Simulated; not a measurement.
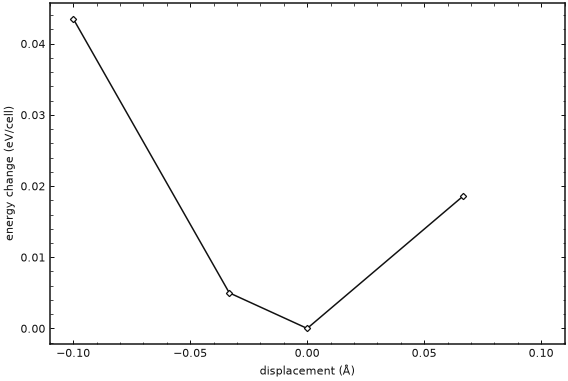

The plot gives the computed energy change against displacement for ZrSi₂, space group Cmcm (No. 63).

The given structure:
```
CELL_PARAMETERS angstrom
1.83713 -7.28295 0.00000
1.83713 7.28295 0.00000
0.00000 0.00000 3.65677
ATOMIC_POSITIONS crystal
Zr 0.89528 0.10472 0.75000
Zr 0.10472 0.89528 0.25000
Si 0.55396 0.44604 0.75000
Si 0.44604 0.55396 0.25000
Si 0.25023 0.74977 0.75000
Si 0.74977 0.25023 0.25000
```

How it was computed, with an electronic-structure code: one atom of a crystal moved along a line, all else fixed, by plane-wave density functional theory with PAW datasets, free energies less that of the undisturbed cell; scalar-relativistic. Level: PBEsol, no spin polarisation.

| setting | value |
| --- | --- |
| wave cutoff | 420 eV |
| k mesh | 14×14×14 |
| occupations | Gaussian |
| smearing width | 0.15 eV |
| k shift | (0, 0, 0) (mesh steps) |
| start | relaxed |
| moved atom | 5 |
| direction | (0, 1, 0) (Cartesian unit vector) |

The point at displacement 0.1000 Å is left out of the plot. What does the calculation give there?

| displacement (Å) | energy change (eV/cell) |
| --- | --- |
| 0.1000 | 0.0422 |

Time and hardware: 5 of the runs behind this (PBEsol single point; inputs of 6 atoms) needed 68 s to 1.9 min of wall time each (median 83 s), on one thread of Intel Xeon at 2.7 GHz. Launch command: `dft run input.yaml --threads 1 --pin off --max-ram 2560MiB --backend cpu --events-out ev --progress --plain --runs-dir out`. The hosts were shared, and the program was a development build.
